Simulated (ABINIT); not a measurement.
**Run report: SnSeS, rpa calculation (part 1 of 4)**

SnSeS (P3m1, 3 atoms in the cell), computed with Kohn-Sham DFT of a periodic cell, LDA, PseudoDojo NC SR LDA v0.4.1 standard, RPA, no spin polarisation (ABINIT 10.8.3).

The structure derives from a Materials Project entry.

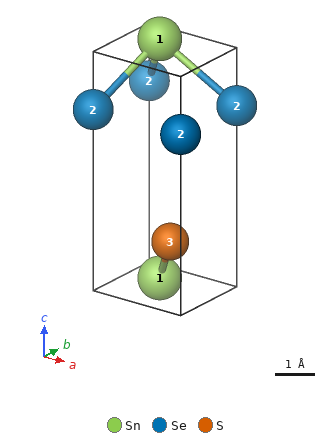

Figure 1. The structure (ball-and-stick view of the cell of the calculation, seen slightly off an axis; atoms are numbered from 1 in the order of the input).

Results in brief

| quantity | value |
| --- | --- |
| outcome | converged |
| space group (tolerance 0.01 Å) | P3m1 (156) |
| electrons treated | 36 |
| gap on the k-point mesh | 0.83 eV |
| hardware | 4 threads of Intel Xeon @ 2.50GHz (Skylake/Cascade Lake), 32 GiB of memory available, shared host |
| wall time | 11 min (CPU time 45 min) |
| peak memory | 1.2 GiB |

Remarks

Further notes kept with the run: Slow version without MPI-IO support. Processors send data to master. Points of doubt noted for this run: k mesh coarse for many body; rpa lacks q0 head.

The input
```
ndtset 5

pp_dirpath "./"
pseudos "Sn.upf, Se.upf, S.upf"

acell 3.76020271 3.76020271 6.36402501 Angstrom
rprim
     1.0000000000     0.0000000000     0.0000000000
    -0.5000000000     0.8660254038     0.0000000000
     0.0000000000     0.0000000000     1.0000000000
ntypat 3
znucl 50 34 16
natom 3
typat 1 2 3
xred
            1/3            2/3   0.0076460600
            0.0            0.0   0.7577104000
            2/3            1/3   0.2346445400

ecut 40.0

kptopt 1
ngkpt 4 4 2
nshiftk 1
shiftk 0.0 0.0 0.0
istwfk *1

ixc 7

occopt 1

nstep 80
diemac 6.0

iomode 3
prteig 0
prtebands 0

nband1 18
tolvrs1 1.0e-12
prtden1 1
prtwf1 0

iscf2 -2
getden2 1
nband2 176
nbdbuf2 16
tolwfr2 1.0e-12
nstep2 120
prtden2 0

optdriver3 3
getwfk3 2
nband3 74
ecuteps3 3.9
ecutwfn3 24.0
inclvkb3 2
gwcalctyp3 1
gwrpacorr3 1
nfreqim3 8

optdriver4 3
getwfk4 2
nband4 114
ecuteps4 5.2
ecutwfn4 24.0
inclvkb4 2
gwcalctyp4 1
gwrpacorr4 1
nfreqim4 8

optdriver5 3
getwfk5 2
nband5 160
ecuteps5 6.5
ecutwfn5 24.0
inclvkb5 2
gwcalctyp5 1
gwrpacorr5 1
nfreqim5 8
```

Run as:
```bash
mpirun --bind-to none -np 4 abinit run.abi > log 2>&1
```

The program's output
```
.Version 10.8.3 of ABINIT
 DATASET    1 : space group P3 m 1 (#156); Bravais hP (primitive hexag.)
================================================================================
 Values of the parameters that define the memory need for DATASET  1.
     intxc =       0    ionmov =       0      iscf =       7    lmnmax =       6
     lnmax =       6     mgfft =      72  mpssoang =       3    mqgrid =    3424
     natom =       3  nloc_mem =       1    nspden =       1   nspinor =       1
    nsppol =       1      nsym =       6    n1xccc =    2501    ntypat =       3
    occopt =       1   xclevel =       1
       mpw =        6370          nfft =      145800          nkpt =           8
================================================================================
================================================================================

 DATASET    2 : space group P3 m 1 (#156); Bravais hP (primitive hexag.)
================================================================================
 Values of the parameters that define the memory need for DATASET  2.
     intxc =       0    ionmov =       0      iscf =      -2    lmnmax =       6
     lnmax =       6     mgfft =      72  mpssoang =       3    mqgrid =    3424
     natom =       3  nloc_mem =       1    nspden =       1   nspinor =       1
    nsppol =       1      nsym =       6    n1xccc =    2501    ntypat =       3
    occopt =       1   xclevel =       1
       mpw =        6370          nfft =      145800          nkpt =           8
================================================================================
================================================================================

 DATASET    3 : space group P3 m 1 (#156); Bravais hP (primitive hexag.)
================================================================================
 Values of the parameters that define the memory need for DATASET  3.
     intxc =       0    ionmov =       0      iscf =       7    lmnmax =       6
     lnmax =       6     mgfft =      54  mpssoang =       3    mqgrid =    3001
     natom =       3  nloc_mem =       1    nspden =       1   nspinor =       1
    nsppol =       1      nsym =       6    n1xccc =    2501    ntypat =       3
    occopt =       1   xclevel =       1
       mpw =        2972          nfft =       55296          nkpt =           8
================================================================================
================================================================================

 DATASET    4 : space group P3 m 1 (#156); Bravais hP (primitive hexag.)
================================================================================
 Values of the parameters that define the memory need for DATASET  4.
     intxc =       0    ionmov =       0      iscf =       7    lmnmax =       6
     lnmax =       6     mgfft =      54  mpssoang =       3    mqgrid =    3001
     natom =       3  nloc_mem =       1    nspden =       1   nspinor =       1
    nsppol =       1      nsym =       6    n1xccc =    2501    ntypat =       3
    occopt =       1   xclevel =       1
       mpw =        2972          nfft =       55296          nkpt =           8
================================================================================
================================================================================

 DATASET    5 : space group P3 m 1 (#156); Bravais hP (primitive hexag.)
================================================================================
 Values of the parameters that define the memory need for DATASET  5.
     intxc =       0    ionmov =       0      iscf =       7    lmnmax =       6
     lnmax =       6     mgfft =      54  mpssoang =       3    mqgrid =    3001
     natom =       3  nloc_mem =       1    nspden =       1   nspinor =       1
    nsppol =       1      nsym =       6    n1xccc =    2501    ntypat =       3
    occopt =       1   xclevel =       1
       mpw =        2972          nfft =       55296          nkpt =           8
================================================================================
================================================================================

--------------------------------------------------------------------------------
------------- Echo of variables that govern the present computation ------------
--------------------------------------------------------------------------------
 -outvars: echo values of preprocessed input variables --------
            acell      7.1057532998E+00  7.1057532998E+00  1.2026264327E+01 Bohr
              amu      1.18710000E+02  7.89600000E+01  3.20660000E+01
           diemac      6.00000000E+00
             ecut1     4.00000000E+01 Hartree
             ecut2     4.00000000E+01 Hartree
             ecut3     2.40000000E+01 Hartree
             ecut4     2.40000000E+01 Hartree
             ecut5     2.40000000E+01 Hartree
          ecuteps1     0.00000000E+00 Hartree
          ecuteps2     0.00000000E+00 Hartree
          ecuteps3     3.90000000E+00 Hartree
          ecuteps4     5.20000000E+00 Hartree
          ecuteps5     6.50000000E+00 Hartree
          ecutwfn1     0.00000000E+00 Hartree
          ecutwfn2     0.00000000E+00 Hartree
          ecutwfn3     2.40000000E+01 Hartree
          ecutwfn4     2.40000000E+01 Hartree
          ecutwfn5     2.40000000E+01 Hartree
           getden1          0
           getden2          1
           getden3          0
           getden4          0
           getden5          0
           getwfk1          0
           getwfk2          0
           getwfk3          2
           getwfk4          2
           getwfk5          2
        gwcalctyp1          0
        gwcalctyp2          0
        gwcalctyp3          1
        gwcalctyp4          1
        gwcalctyp5          1
        gwrpacorr1          0
        gwrpacorr2          0
        gwrpacorr3          1
        gwrpacorr4          1
        gwrpacorr5          1
             iscf1          7
             iscf2         -2
             iscf3          7
             iscf4          7
             iscf5          7
              ixc           7
           jdtset        1    2    3    4    5
         kptrlatt        4    0    0      0    4    0      0    0    2
          kptrlen      2.40525287E+01
            natom           3
            nband1         18
            nband2        176
            nband3         74
            nband4        114
            nband5        160
           nbdbuf1          0
           nbdbuf2         16
           nbdbuf3          0
           nbdbuf4          0
           nbdbuf5          0
           ndtset           5
          nfreqim1         -1
          nfreqim2         -1
          nfreqim3          8
          nfreqim4          8
          nfreqim5          8
            ngfft1         45      45      72
            ngfft2         45      45      72
            ngfft3         32      32      54
            ngfft4         32      32      54
            ngfft5         32      32      54
             nkpt           8
           npweps1          0
           npweps2          0
           npweps3        197
           npweps4        301
           npweps5        403
            nstep1         80
            nstep2        120
            nstep3         80
            nstep4         80
            nstep5         80
             nsym           6
           ntypat           3
        optdriver1          0
        optdriver2          0
        optdriver3          3
        optdriver4          3
        optdriver5          3
           prtden1          1
           prtden2          0
           prtden3          1
           prtden4          1
           prtden5          1
        prtebands           0
           prteig           0
            prtwf1          0
            prtwf2          1
            prtwf3          1
            prtwf4          1
            prtwf5          1
            rprim      1.0000000000E+00  0.0000000000E+00  0.0000000000E+00
                      -5.0000000000E-01  8.6602540380E-01  0.0000000000E+00
                       0.0000000000E+00  0.0000000000E+00  1.0000000000E+00
          spgroup         156
           tolvrs1     1.00000000E-12
           tolvrs2     0.00000000E+00
           tolvrs3     0.00000000E+00
           tolvrs4     0.00000000E+00
           tolvrs5     0.00000000E+00
           tolwfr1     0.00000000E+00
           tolwfr2     1.00000000E-12
           tolwfr3     0.00000000E+00
           tolwfr4     0.00000000E+00
           tolwfr5     0.00000000E+00
            typat      1  2  3
           xangst      8.7562360020E-18  2.1709540469E+00  4.8659717068E-02
                       0.0000000000E+00  0.0000000000E+00  4.8220879359E+00
                       1.8801013550E+00  1.0854770234E+00  1.4932837210E+00
            xcart      1.6546887938E-17  4.1025085805E+00  9.1953538623E-02
                       0.0000000000E+00  0.0000000000E+00  9.1124255540E+00
                       3.5528766499E+00  2.0512542903E+00  2.8218972610E+00
             xred      3.3333333333E-01  6.6666666667E-01  7.6460600000E-03
                       0.0000000000E+00  0.0000000000E+00  7.5771040000E-01
                       6.6666666667E-01  3.3333333333E-01  2.3464454000E-01
            znucl       50.00000   34.00000   16.00000

================================================================================

 chkinp: Checking input parameters for consistency, jdtset=   1.

 chkinp: Checking input parameters for consistency, jdtset=   2.

 chkinp: Checking input parameters for consistency, jdtset=   3.

 chkinp: Checking input parameters for consistency, jdtset=   4.

 chkinp: Checking input parameters for consistency, jdtset=   5.

================================================================================
== DATASET  1 ==================================================================

--- !DatasetInfo
iteration_state: {dtset: 1, }
dimensions: {natom: 3, nkpt: 8, mband: 18, nsppol: 1, nspinor: 1, nspden: 1, mpw: 6370, }
cutoff_energies: {ecut:  40.0, pawecutdg:  -1.0, }
electrons: {nelect:   3.60000000E+01, charge:   0.00000000E+00, occopt:   1.00000000E+00, tsmear:   1.00000000E-02, }
meta: {optdriver: 0, ionmov: 0, optcell: 0, iscf: 7, paral_kgb: 0, }
...

 Exchange-correlation functional for the present dataset will be:
  LDA: Perdew-Wang 92 LSD fit to Ceperley-Alder data - ixc=7
  J.P.Perdew and Y.Wang, PRB 45, 13244 (1992)

 Real(R)+Recip(G) space primitive vectors, cartesian coordinates (Bohr,Bohr^-1):
 R(1)=  7.1057533  0.0000000  0.0000000  G(1)=  0.1407310  0.0812511  0.0000000
 R(2)= -3.5528766  6.1537629  0.0000000  G(2)=  0.0000000  0.1625022  0.0000000
 R(3)=  0.0000000  0.0000000 12.0262643  G(3)=  0.0000000  0.0000000  0.0831513
 Unit cell volume ucvol=  5.2587391E+02 bohr^3
 Angles (23,13,12)=  9.00000000E+01  9.00000000E+01  1.20000000E+02 degrees

 getcut: wavevector=  0.0000  0.0000  0.0000  ngfft=  45  45  72
         ecut(hartree)=     40.000   => boxcut(ratio)=   2.10284

--- Pseudopotential description ------------------------------------------------
- pspini: atom type   1  psp file is ./Sn.upf
  50.00000  14.00000  180309                  znucl, zion, pspdat
12 -1012 2 -1 1608                            pspcod,pspxc,lmax,lloc,mmax
     nproj     2     2     2

- pspini: atom type   2  psp file is ./Se.upf
  34.00000  16.00000  180309                  znucl, zion, pspdat
12 -1012 2 -1 1198                            pspcod,pspxc,lmax,lloc,mmax
     nproj     2     2     2

- pspini: atom type   3  psp file is ./S.upf
  16.00000   6.00000  180309                  znucl, zion, pspdat
12 -1012 2 -1 1132                            pspcod,pspxc,lmax,lloc,mmax
     nproj     2     2     2

   2.50215551E+03                                ecore*ucvol(ha*bohr**3)
--------------------------------------------------------------------------------

================================================================================

--- !BeginCycle
iteration_state: {dtset: 1, }
solver: {iscf: 7, nstep: 80, nline: 4, wfoptalg: 0, }
tolerances: {tolvrs: 1.00E-12, }
...

     iter   Etot(hartree)      deltaE(h)  residm     vres2
 ETOT  1  -206.30049878630    -2.063E+02 9.858E-01 2.312E+03
 ETOT  2  -210.49538613962    -4.195E+00 1.878E-02 6.206E+03
 ETOT  3  -210.80956278141    -3.142E-01 5.169E-03 3.806E+02
 ETOT  4  -210.83184537746    -2.228E-02 8.779E-03 3.169E+02
 ETOT  5  -210.84561384640    -1.377E-02 9.154E-04 7.670E+01
 ETOT  6  -210.85085969477    -5.246E-03 2.812E-04 3.257E-01
 ETOT  7  -210.85084267424     1.702E-05 3.353E-05 1.899E+00
 ETOT  8  -210.85095193052    -1.093E-04 5.457E-06 1.401E-01
 ETOT  9  -210.85096330862    -1.138E-05 9.427E-07 4.218E-04
 ETOT 10  -210.85096354833    -2.397E-07 1.410E-07 2.795E-04
 ETOT 11  -210.85096358857    -4.024E-08 1.286E-08 6.686E-05
 ETOT 12  -210.85096359751    -8.938E-09 2.914E-09 6.394E-06
 ETOT 13  -210.85096359889    -1.388E-09 4.350E-10 5.577E-08
 ETOT 14  -210.85096359911    -2.126E-10 1.027E-10 2.875E-07
 ETOT 15  -210.85096359916    -5.033E-11 1.938E-11 9.789E-10
 ETOT 16  -210.85096359917    -1.026E-11 5.112E-12 7.900E-09
 ETOT 17  -210.85096359917    -6.111E-12 8.863E-13 6.336E-12
 ETOT 18  -210.85096359917     1.876E-12 2.417E-13 5.848E-10
 ETOT 19  -210.85096359918    -4.349E-12 3.958E-14 1.766E-11
 ETOT 20  -210.85096359917     3.638E-12 1.176E-14 4.595E-11
 ETOT 21  -210.85096359917    -1.705E-12 1.668E-15 1.474E-12
 ETOT 22  -210.85096359917     4.746E-12 6.191E-16 2.198E-13

 At SCF step   22       vres2   =  2.20E-13 < tolvrs=  1.00E-12 =>converged.

 Cartesian components of stress tensor (hartree/bohr^3)
  sigma(1 1)=  6.00203151E-05  sigma(3 2)=  0.00000000E+00
  sigma(2 2)=  6.00203148E-05  sigma(3 1)=  0.00000000E+00
  sigma(3 3)=  7.94786133E-05  sigma(2 1)=  0.00000000E+00
```
